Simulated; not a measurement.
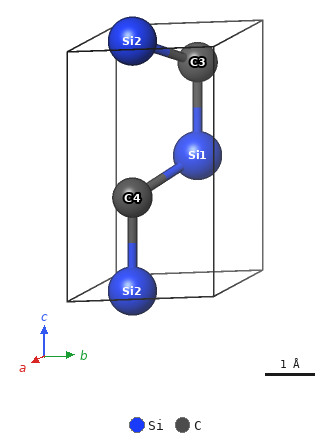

**Figure 1.** The structure (ball-and-stick view of the cell of the calculation, seen slightly off an axis; atoms are numbered from 1 in the order of the input).

**SiC: one change and its effect**

System: SiC (P6₃mc, 4 atoms in the cell).
Method of run A: DFT r2SCAN, scalar-relativistic, plane waves, PAW, no spin polarisation.

The structure derives from a Materials Project entry. Text and figures count atoms from 1; the logs count them from 0 in places.

### Input, run A
```yaml
crystal:
  lattice:
    - [3.0752975751, 0.0, 0.0]
    - [-1.5376487876, 2.6632858243, 0.0]
    - [0.0, 0.0, 5.2502746406]
  atoms:
    - { symbol: Si, position: [0.3333333333, 0.6666666667, 0.5007452066] }
    - { symbol: Si, position: [0.6666666667, 0.3333333333, 1.0007452066] }
    - { symbol: C, position: [0.3333333333, 0.6666666667, 0.8742547934] }
    - { symbol: C, position: [0.6666666667, 0.3333333333, 0.3742547934] }
basis:
  ecutwfc: 500
kpoints:
  mp_grid: { grid: [12, 12, 6] }
  band_path: { path: [VBM, CBM], npoints: 2 }
hamiltonian:
  xc: r2scan
scf:
  occupations: { method: gaussian, width: 0.02 }
output:
  forces: true
  stress: true
  eigenvalues: true
checkpoint:
  read: start.run
  write: ck
  compress: false
  write_wavefunctions: false
  write_every: 100000
```

Launched with:
```bash
dft run input.yaml --threads 1 --pin off --max-ram 2560MiB --backend cpu --events-out ev --progress --plain --runs-dir out
```

Hardware: 1 thread of Intel Xeon @ 2.90GHz (Ice Lake), 32 GiB of memory available, shared host.

### Output, shortened to warnings, some set-up lines, iterations and results (run A)
```
Basis set: ecut = 500 eV, 1123 PW (Γ), exchange–correlation on 96×96×160 points (64 copies of the dense FFT grid, shifted against one another)
Symmetry: 12 space group operations
k-points: 76 of 864 (time reversal used)
Initial density: read from a saved state, or passed on in memory by an earlier SCF of this step, an earlier step, the calling program or the single point that the run made first
[...]
SCF iter   1: F=—  HF=-1782.540433 eV  |F-HF|=—  |Δ(HF+E_count)|=         —  Δρ=1.95e-6  dr2=1.19e-9  dr2_τ=8.01e-10  ethr=5.30e-8  ⟨swp⟩=3.1  Hψ=8951  notcnv=0
SCF iter   2: F=-1782.540433 eV  HF=-1782.540433 eV  |F-HF|=9.28e-11  |Δ(HF+E_count)|=   5.12e-9  Δρ=8.76e-7  dr2=1.90e-10  dr2_τ=3.01e-11  ethr=7.43e-12  ⟨swp⟩=5.8  Hψ=4217  …
SCF 1 converged in 2 iterations: F = -1782.540433 eV  dr2 = 1.90e-10
NSCF: frozen V_eff on 28 k-points
NSCF: frozen V_eff on 28 k-points
NSCF: frozen V_eff on 28 k-points
NSCF: frozen V_eff on 28 k-points
NSCF: frozen V_eff on 3 k-points
NSCF: frozen V_eff on 7 k-points
NSCF: frozen V_eff on 6 k-points
NSCF: frozen V_eff on 6 k-points
NSCF: frozen V_eff on 6 k-points
NSCF: frozen V_eff on 3 k-points
NSCF: frozen V_eff on 3 k-points
SCF converged after 2 iterations
Free energy (F): -1782.540433 eV
Harris-Foulkes:  -1782.540433 eV  (|F-HF|=9.28e-11)
Internal energy: -1782.540433 eV  (E = F + TS)
E sigma→0 (E₀):  -1782.540433 eV
Fermi energy:    10.355469 eV
--- Per-component energies (eV) ---
  E_band       = 45.030054
  E_kinetic    = 267.892656
  E_local      = -213.376058  (includes V_loc(G=0)·N_el)
  E_nonlocal   = 99.780600
  E_hartree    = 66.435721
  E_xc         = -201.294651
  E_vxc        = -235.333379  (∫ρ·V_xc dr)
  E_paw        = -1240.215844  (= ΣΔE_a)
  E_vpaw       = -17.879398  (= ΣTr[D̂ρ^β])
  E_aug_tail   = 0.000016  (compensation charges beyond the density's cutoff)
  E_vtau       = 11.074268  (kinetic-family band-sum trace: ∫τ·v_τ [+ j·A + Jᵃ·Aᵃ] dr)
  E_ewald      = -561.560460
  E_core_change = -0.202413  (= ΣΔE_core)
  E_smearing   = -0.000000  (= −TS)
  E_closure    = -0.000000  (closes the sum)
  Σ components = -1782.540433   (vs F -1782.540433, Δ=0.00e0)
--- Forces (eV/Å), atoms counted from 1 ---
  atom   1  Si    -0.00000000    -0.00000000    -0.00012890
  atom   2  Si     0.00000000     0.00000000    -0.00012890
  atom   3  C     -0.00000000    -0.00000000     0.00012803
  atom   4  C      0.00000000     0.00000000     0.00012803
  max |Σ_I F_I| component: 1.74e-6 eV/Å
--- Stress (GPa, compression-positive) ---
       -1.448634       0.000000       0.000000
        0.000000      -1.448634       0.000000
        0.000000       0.000000     -20.805940
  P = ⅓ Tr σ = -7.9011 GPa (-79.011 kbar)
```

Run B used a changed input.

### The two runs side by side

| quantity | run A | run B |
| --- | --- | --- |
| outcome | converged | converged |
| free energy per atom (eV) | −445.6351 | −445.6026 |
| gap on the mesh (eV) | 2.47 | 2.43 |
| pressure (GPa) | −7.90 | −11.02 |
| volume per atom (Å³) | 10.75 | 10.96 |
| largest force (eV/Å) | 0.000 | 0.002 |
| irreducible k-points | 76 | 76 |
| plane waves at Γ | 1123 | 1135 |
| wall time (shared host) | 11 s | 11 s |

What was changed in the input?

The change (lines with − go, lines with + come):
```diff
-    - [0.0, 0.0, 5.2502746406]
+    - [0.0, 0.0, 5.3512414606]
```

With the same functional and potentials, run B lies 32.5 meV per atom higher. The gap on the mesh goes from 2.47 to 2.43 eV. The pressure goes from −7.90 to −11.02 GPa. The volume per atom goes from 10.75 to 10.96 Å³. The plane waves at Γ go from 1123 to 1135.

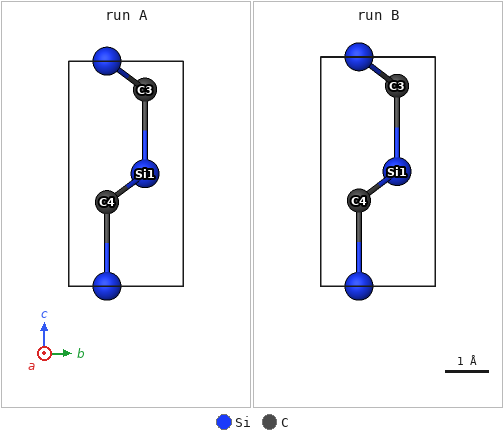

**Figure 2.** The two input geometries at one scale (ball-and-stick view of the cell of the calculation, along the a axis). The atoms keep their places relative to the cell (all moves are under 0.005 Å). Cell: a = b stay at 3.075 Å, c 5.250 → 5.351 Å (+1.9 %). Volume +1.9 %. Among the contacts that change: C–Si 1.961 → 1.999 Å, C–Si 1.896 → 1.900 Å.

### Output, shortened to warnings, some set-up lines, iterations and results (run B)
```
Basis set: ecut = 500 eV, 1135 PW (Γ), exchange–correlation on 96×96×160 points (64 copies of the dense FFT grid, shifted against one another)
Symmetry: 12 space group operations
k-points: 76 of 864 (time reversal used)
Initial density: read from a saved state, or passed on in memory by an earlier SCF of this step, an earlier step, the calling program or the single point that the run made first
[...]
SCF iter   1: F=—  HF=-1782.410446 eV  |F-HF|=—  |Δ(HF+E_count)|=         —  Δρ=3.19e-6  dr2=1.81e-9  dr2_τ=8.12e-11  ethr=5.93e-8  ⟨swp⟩=3.1  Hψ=9041  notcnv=0
SCF iter   2: F=-1782.410446 eV  HF=-1782.410446 eV  |F-HF|=4.12e-10  |Δ(HF+E_count)|=   3.21e-9  Δρ=1.43e-6  dr2=3.36e-10  dr2_τ=2.26e-11  ethr=1.13e-11  ⟨swp⟩=5.6  Hψ=4122  …
SCF 1 converged in 2 iterations: F = -1782.410446 eV  dr2 = 3.36e-10
NSCF: frozen V_eff on 28 k-points
NSCF: frozen V_eff on 28 k-points
NSCF: frozen V_eff on 28 k-points
NSCF: frozen V_eff on 28 k-points
NSCF: frozen V_eff on 13 k-points
NSCF: frozen V_eff on 14 k-points
NSCF: frozen V_eff on 8 k-points
NSCF: frozen V_eff on 6 k-points
NSCF: frozen V_eff on 6 k-points
NSCF: frozen V_eff on 3 k-points
NSCF: frozen V_eff on 3 k-points
SCF converged after 2 iterations
Free energy (F): -1782.410446 eV
Harris-Foulkes:  -1782.410446 eV  (|F-HF|=4.12e-10)
Internal energy: -1782.410446 eV  (E = F + TS)
E sigma→0 (E₀):  -1782.410446 eV
Fermi energy:    10.127434 eV
--- Per-component energies (eV) ---
  E_band       = 42.119944
  E_kinetic    = 265.938272
  E_local      = -215.938187  (includes V_loc(G=0)·N_el)
  E_nonlocal   = 99.413688
  E_hartree    = 66.873743
  E_xc         = -200.604845
  E_vxc        = -234.388475  (∫ρ·V_xc dr)
  E_paw        = -1240.055021  (= ΣΔE_a)
  E_vpaw       = -17.699058  (= ΣTr[D̂ρ^β])
  E_aug_tail   = 0.000016  (compensation charges beyond the density's cutoff)
  E_vtau       = 11.046173  (kinetic-family band-sum trace: ∫τ·v_τ [+ j·A + Jᵃ·Aᵃ] dr)
  E_ewald      = -557.835699
  E_core_change = -0.202413  (= ΣΔE_core)
  E_smearing   = -0.000000  (= −TS)
  E_closure    = -0.000000  (closes the sum)
  Σ components = -1782.410446   (vs F -1782.410446, Δ=0.00e0)
--- Forces (eV/Å), atoms counted from 1 ---
  atom   1  Si    -0.00000000    -0.00000000    -0.00237609
  atom   2  Si     0.00000000     0.00000000    -0.00237609
  atom   3  C     -0.00000000    -0.00000000     0.00238264
  atom   4  C      0.00000000     0.00000000     0.00238264
  max |Σ_I F_I| component: 1.31e-5 eV/Å
--- Stress (GPa, compression-positive) ---
       -1.858622       0.000000       0.000000
        0.000000      -1.858622       0.000000
        0.000000      -0.000000     -29.336560
  P = ⅓ Tr σ = -11.0179 GPa (-110.179 kbar)
```
